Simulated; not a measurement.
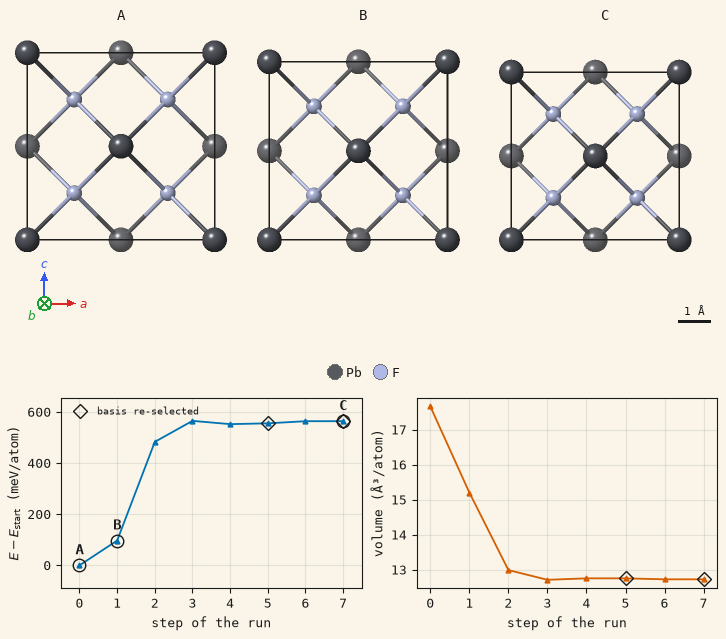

Frames of a relaxation of solid PbF2 (set up in Fm-3m), marked on the history of the run. Style: ball-and-stick. Shown: the conventional cell (4 times the calculation's cell), along the b axis. Lengths and directions refer to the drawn axes.

Case: relaxed at 50 GPa.

Theory: DFT PBE+D3(BJ), scalar-relativistic, plane waves, PAW. (plane-wave cutoff 420 eV; k-point mesh 8 × 8 × 8; occupations fixed; target pressure 50 GPa; no spin polarisation; cell and atoms relaxed; force threshold 0.001 eV/Å; at most 60 steps)

### Describe the path.

The atoms keep their places relative to the cell (all moves are under 0.005 Å). The volume changes by −27.9 %, with a = b = c 5.962 → 5.345 Å (−10.3 %). Some distances before and after: F–Pb 2.582 → 2.315 Å. The space group stays Fm-3m (No. 225). After 5 accepted moves (7 points after the start) the energy has risen by 564 meV per atom. With the target pressure of 50 GPa, the enthalpy E + pV changes by −976 meV per atom. All forces vanish by symmetry, so only the cell relaxes. The pressure goes from 0.00 to 50.00 GPa. At 2 points the geometry stayed and the basis and grid were re-selected for the new cell (energy shift of 3.1 meV per atom at most each time). Energy changes below include the shifts from bases selected anew. From step 0 to 1: volume −13.9 %, energy +97.1 meV per atom. From step 1 to 7: volume −16.3 %, energy +467 meV per atom.

The PBE+D3(BJ) cell relaxation behind this (3 atoms in its input) needed 24 s of wall time on one thread of Arm Neoverse N1, with a peak memory of 0.32 GiB. Command: `dft run input.yaml --threads 1 --pin off --max-ram 1228MiB --backend cpu --events-out ev --progress --plain --runs-dir out`. The host was shared, and the program was a development build.
